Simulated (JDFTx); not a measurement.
GaP: single-point calculation at one volume of an equation of state

The run: single-point calculation at one volume of an equation of state of GaP (P6₃mc, 4 atoms in the cell). Method and program: Kohn-Sham DFT of a periodic cell, PBEsol, PseudoDojo-SR-PBEsol-0.4.1-standard, no spin polarisation (JDFTx 1.7.0 (patched build)).

The structure derives from a Materials Project entry. It belongs to a series of runs on one base structure; here: volume scaled by 1.0.

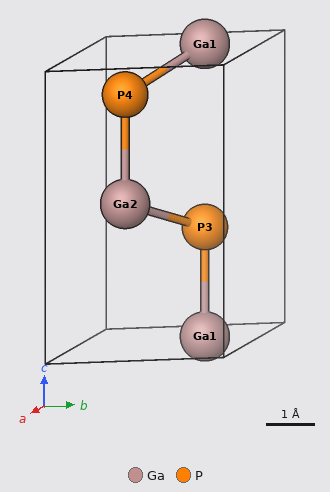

The input geometry (ball-and-stick view of the cell of the calculation, seen slightly off an axis; atoms are numbered from 1 in the order of the input). An atom can appear more than once, as a periodic image. Near neighbours in the periodic cell (some may lie outside the picture): Ga has 4 P at 2.36 to 2.37 Å; P has 4 Ga at 2.36 to 2.37 Å.

The input
```
lattice \
    7.2597965397    -3.6298982698     0.0000000000 \
    0.0000000000     6.2871682298     0.0000000000 \
    0.0000000000     0.0000000000    11.9675084254
coords-type Lattice
ion Ga     0.3333333333     0.6666666667     0.0000544900 1
ion Ga     0.6666666667     0.3333333333     0.5000544900 1
ion P      0.3333333333     0.6666666667     0.3739455100 1
ion P      0.6666666667     0.3333333333     0.8739455100 1

ion-species pseudo/Ga.upf
ion-species pseudo/P.upf
elec-cutoff 40 320
elec-ex-corr gga-PBEsol
kpoint-folding 8 8 4
elec-smearing Fermi 0.0018374661
elec-n-bands 25
electronic-SCF nIterations 100 energyDiffThreshold 1e-09
electronic-minimize nIterations 30 energyDiffThreshold 1e-7
forces-output-coords Cartesian

dump-name run.$VAR
dump End Ecomponents EigStats BandEigs Kpoints Forces Stress
```

Launch command:
```bash
jdftx -c 1 -i GaP.in -o GaP.out
```

What the program printed
```
*************** JDFTx 1.7.0 (patched build) ***************

Input parsed successfully to the following command list (including defaults):
[... the input with its defaults ...]

---------- Setting up symmetries ----------

Found 24 point-group symmetries of the bravais lattice
Found 12 space-group symmetries with basis
Applied RMS atom displacement 4.19145e-10 bohrs to make symmetries exact.

---------- Initializing the Grid ----------
R =
[       7.2598      -3.6299            0  ]
[            0      6.28717            0  ]
[            0            0      11.9675  ]
unit cell volume = 546.24
G =
[   0.865477   0.499683         -0  ]
[          0   0.999366          0  ]
[          0         -0    0.52502  ]
Minimum fftbox size, Smin = [  60  60  100  ]
Chosen fftbox size, S = [  60  60  100  ]

---------- Initializing tighter grid for wavefunction operations ----------
R =
[       7.2598      -3.6299            0  ]
[            0      6.28717            0  ]
[            0            0      11.9675  ]
unit cell volume = 546.24
G =
[   0.865477   0.499683         -0  ]
[          0   0.999366          0  ]
[          0         -0    0.52502  ]
Minimum fftbox size, Smin = [  44  44  72  ]
Chosen fftbox size, S = [  48  48  72  ]

---------- Exchange Correlation functional ----------
Initalized PBEsol GGA exchange.
Initalized PBEsol GGA correlation.

---------- Setting up pseudopotentials ----------
Width of ionic core gaussian charges (only for fluid interactions / plotting) set to 0

Reading pseudopotential file 'pseudo/Ga.upf':
  'Ga' pseudopotential, 'PBESOL' functional
  Generated using ONCVPSP code by D. R. Hamann
  13 valence electrons, 3 orbitals, 6 projectors, 1001 radial grid points, with lMax = 2
    3D    l: 2   occupation: 10.0   eigenvalue: -0.704192
    4S    l: 0   occupation:  2.0   eigenvalue: -0.329374
    4P    l: 1   occupation:  1.0   eigenvalue: -0.094479
  Core radius for overlap checks: 1.84 bohrs.

Reading pseudopotential file 'pseudo/P.upf':
  'P' pseudopotential, 'PBESOL' functional
  Generated using ONCVPSP code by D. R. Hamann
  5 valence electrons, 2 orbitals, 6 projectors, 1001 radial grid points, with lMax = 2
    3S    l: 0   occupation:  2.0   eigenvalue: -0.511448
    3P    l: 1   occupation:  3.0   eigenvalue: -0.201377
  Core radius for overlap checks: 1.66 bohrs.

Initialized 2 species with 4 total atoms.

Folded 1 k-points by 8x8x4 to 256 k-points.

---------- Setting up k-points, bands, fillings ----------
Adding inversion symmetry to k-mesh for non-inversion-symmetric unit cell.
Reduced to 30 k-points under symmetry.
Computing the number of bands and number of electrons
Calculating initial fillings.
nElectrons:  36.000000   nBands: 25   nStates: 30

----- Setting up reduced wavefunction bases (one per k-point) -----
average nbasis = 6599.879 , ideal nbasis = 6600.354

---------- Setting up ewald sum ----------
Optimum gaussian width for ewald sums = 2.588379 bohr.
Real space sum over 1089 unit cells with max indices [  5  5  4  ]
Reciprocal space sum over 2873 terms with max indices [  6  6  8  ]

---------- Allocating electronic variables ----------
Initializing wave functions:  linear combination of atomic orbitals
Ga pseudo-atom occupations:   s ( 2 )  p ( 1 )  d ( 10 )
P pseudo-atom occupations:   s ( 2 )  p ( 3 )
	FillingsUpdate:  mu: +0.329992324  nElectrons: 36.000000
LCAOMinimize: Iter:   0  F: -147.4764064845124665  |grad|_K:  1.647e-03  alpha:  1.000e+00
	FillingsUpdate:  mu: +0.318539828  nElectrons: 36.000000
LCAOMinimize: Iter:   1  F: -147.4916397709844205  |grad|_K:  3.563e-05  alpha:  4.976e-01  linmin: -1.928e-01  cgtest:  6.915e-01
LCAOMinimize: Encountered beta<0, resetting CG.
	FillingsUpdate:  mu: +0.318397090  nElectrons: 36.000000
LCAOMinimize: Iter:   2  F: -147.4916489036491214  |grad|_K:  1.064e-05  alpha:  6.576e-01  linmin: -3.929e-04  cgtest:  8.536e-03
	FillingsUpdate:  mu: +0.318482984  nElectrons: 36.000000
LCAOMinimize: Iter:   3  F: -147.4916497714560251  |grad|_K:  4.334e-07  alpha:  7.000e-01  linmin: -1.681e-03  cgtest: -5.974e-02
	FillingsUpdate:  mu: +0.318482007  nElectrons: 36.000000
LCAOMinimize: Iter:   4  F: -147.4916497731898062  |grad|_K:  6.935e-08  alpha:  8.417e-01  linmin: -1.411e-03  cgtest:  5.545e-03
LCAOMinimize: Converged (|Delta F|<1.000000e-06 for 2 iters).

-------- Electronic minimization -----------
Will mix electronic density at each iteration.
	FillingsUpdate:  mu: +0.318482007  nElectrons: 36.000000
	FillingsUpdate:  mu: +0.298674207  nElectrons: 36.000000
SCF: Cycle:  0   F: -147.586225034246468   dF: -9.458e-02   |Residual|: 7.343e-02   |deigs|: 3.942e-02
	FillingsUpdate:  mu: +0.299574425  nElectrons: 36.000000
SCF: Cycle:  1   F: -147.589155886671563   dF: -2.931e-03   |Residual|: 4.266e-02   |deigs|: 4.828e-03
	FillingsUpdate:  mu: +0.303285188  nElectrons: 36.000000
SCF: Cycle:  2   F: -147.589685974699819   dF: -5.301e-04   |Residual|: 6.358e-03   |deigs|: 5.478e-03
	FillingsUpdate:  mu: +0.303292344  nElectrons: 36.000000
SCF: Cycle:  3   F: -147.589709615707761   dF: -2.364e-05   |Residual|: 2.867e-03   |deigs|: 6.761e-04
	FillingsUpdate:  mu: +0.303845884  nElectrons: 36.000000
SCF: Cycle:  4   F: -147.589716556484035   dF: -6.941e-06   |Residual|: 8.488e-04   |deigs|: 6.898e-04
	FillingsUpdate:  mu: +0.303818381  nElectrons: 36.000000
SCF: Cycle:  5   F: -147.589718056564749   dF: -1.500e-06   |Residual|: 3.179e-04   |deigs|: 1.327e-04
	FillingsUpdate:  mu: +0.303852952  nElectrons: 36.000000
SCF: Cycle:  6   F: -147.589718656173744   dF: -5.996e-07   |Residual|: 7.139e-05   |deigs|: 1.129e-04
	FillingsUpdate:  mu: +0.303850129  nElectrons: 36.000000
SCF: Cycle:  7   F: -147.589718885399918   dF: -2.292e-07   |Residual|: 4.583e-05   |deigs|: 8.306e-05
	FillingsUpdate:  mu: +0.303851996  nElectrons: 36.000000
SCF: Cycle:  8   F: -147.589719000032630   dF: -1.146e-07   |Residual|: 1.659e-05   |deigs|: 9.054e-05
	FillingsUpdate:  mu: +0.303851707  nElectrons: 36.000000
SCF: Cycle:  9   F: -147.589719044970536   dF: -4.494e-08   |Residual|: 9.274e-06   |deigs|: 6.429e-05
	FillingsUpdate:  mu: +0.303851340  nElectrons: 36.000000
SCF: Cycle: 10   F: -147.589719066340081   dF: -2.137e-08   |Residual|: 4.242e-06   |deigs|: 6.220e-05
	FillingsUpdate:  mu: +0.303851058  nElectrons: 36.000000
SCF: Cycle: 11   F: -147.589719077425542   dF: -1.109e-08   |Residual|: 4.576e-06   |deigs|: 9.658e-05
	FillingsUpdate:  mu: +0.303851003  nElectrons: 36.000000
SCF: Cycle: 12   F: -147.589719082310438   dF: -4.885e-09   |Residual|: 3.921e-06   |deigs|: 3.608e-05
	FillingsUpdate:  mu: +0.303850923  nElectrons: 36.000000
SCF: Cycle: 13   F: -147.589719085012490   dF: -2.702e-09   |Residual|: 2.159e-06   |deigs|: 2.443e-05
	FillingsUpdate:  mu: +0.303850873  nElectrons: 36.000000
SCF: Cycle: 14   F: -147.589719086109881   dF: -1.097e-09   |Residual|: 1.064e-06   |deigs|: 1.804e-05
	FillingsUpdate:  mu: +0.303850791  nElectrons: 36.000000
SCF: Cycle: 15   F: -147.589719086771197   dF: -6.613e-10   |Residual|: 1.383e-06   |deigs|: 3.497e-05
	FillingsUpdate:  mu: +0.303850847  nElectrons: 36.000000
SCF: Cycle: 16   F: -147.589719087028499   dF: -2.573e-10   |Residual|: 1.657e-06   |deigs|: 2.154e-05
SCF: Converged (|Delta E|<1.000000e-09 for 2 iters).

Setting wave functions to eigenvectors of Hamiltonian

# Stress tensor in Cartesian coordinates [Eh/a0^3]:
[  1.79169e-05            0            0  ]
[            0  1.79169e-05            0  ]
[            0            0  1.91315e-05  ]

# Ionic positions in lattice coordinates:
ion Ga   0.333333333333333   0.666666666666667   0.000054490000000 1
ion Ga   0.666666666666667   0.333333333333333   0.500054490000000 1
ion P   0.333333333333333   0.666666666666667   0.373945510000000 1
ion P   0.666666666666667   0.333333333333333   0.873945510000000 1

# Forces in Cartesian coordinates:
force Ga   0.000000000000000  -0.000000000000000  -0.000042965407525 1
force Ga  -0.000000000000000  -0.000000000000000  -0.000042965407525 1
force P  -0.000000000000000   0.000000000000000   0.000040010580069 1
force P  -0.000000000000000  -0.000000000000000   0.000040010580069 1

# Energy components:
   Eewald =      -96.3911332702984112
       EH =       52.2701204300387019
     Eloc =     -133.2655371471959995
      Enl =      -74.0395192807031037
      Exc =      -45.5241961078821831
 Exc_core =       19.0135165413429732
       KE =      130.3470297499549986
-------------------------------------
     Etot =     -147.5897190847429954
       TS =        0.0000000022855112
-------------------------------------
        F =     -147.5897190870284987

IonicMinimize: Iter:   0  F: -147.589719087028499  |grad|_K:  2.395e-05
IonicMinimize: Converged (|grad|_K<1.000000e-04).

#--- Lowdin population analysis ---
# oxidation-state Ga +0.095 +0.095
# oxidation-state P -0.050 -0.050

Dumping 'run.eigStats' ...
	eMin: -0.263521 at state 12 ( [ +0.000000 +0.500000 +0.000000 ] spin 0 )
	HOMO: +0.280187 at state 0 ( [ +0.000000 +0.000000 +0.000000 ] spin 0 )
	mu  : +0.303851
	LUMO: +0.326902 at state 0 ( [ +0.000000 +0.000000 +0.000000 ] spin 0 )
	eMax: +0.609180 at state 13 ( [ +0.000000 +0.500000 +0.250000 ] spin 0 )
	HOMO-LUMO gap: +0.046715
	Optical gap  : +0.046715 at state 0 ( [ +0.000000 +0.000000 +0.000000 ] spin 0 )
Done!
```

Key numbers

- outcome: converged
- space group (tolerance 0.01 Å): P6₃mc (186)
- electrons treated: 36
- free energy: −4016.1209 eV
- gap on the k-point mesh: 1.27 eV
- pressure: −0.54 GPa
- largest force (length of the vector): 0.002 eV/Å
- hardware: 1 thread of Arm Neoverse V1, 24 GiB of memory available, shared host
- wall time: 5.4 min
- peak memory: 0.39 GiB
